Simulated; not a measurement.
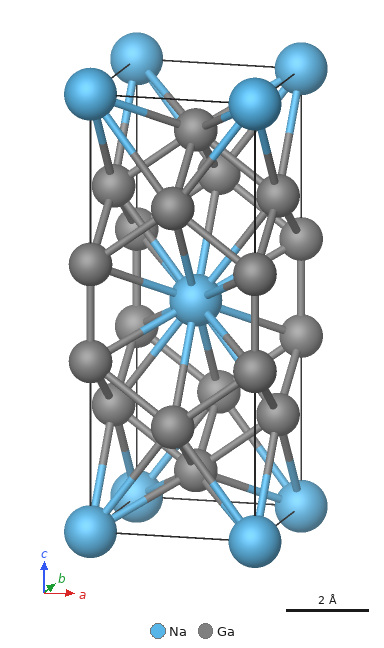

Ball-and-stick representation of a periodic structure, projected slightly off an axis. Lines trace the edges of the conventional unit cell.

> What composition does the cell have?

NaGa4. The cell holds 2 Na, 8 Ga, counting shared atoms by their share.

> What kind of lattice is this?

Body-centred tetragonal.

> Space group?

I4/mmm (No. 139), with Na on 2a, Ga on 4e and Ga on 4d.

It goes back to a structure as deposited in the Crystallography Open Database. The geometry comes from a coarse first relaxation with DFT PBEsol, scalar-relativistic, plane waves, PAW.

Cost: a run of the PBEsol cell relaxation behind this needed 23 s of wall time on one thread of Arm Neoverse V1. Shared host; development build.
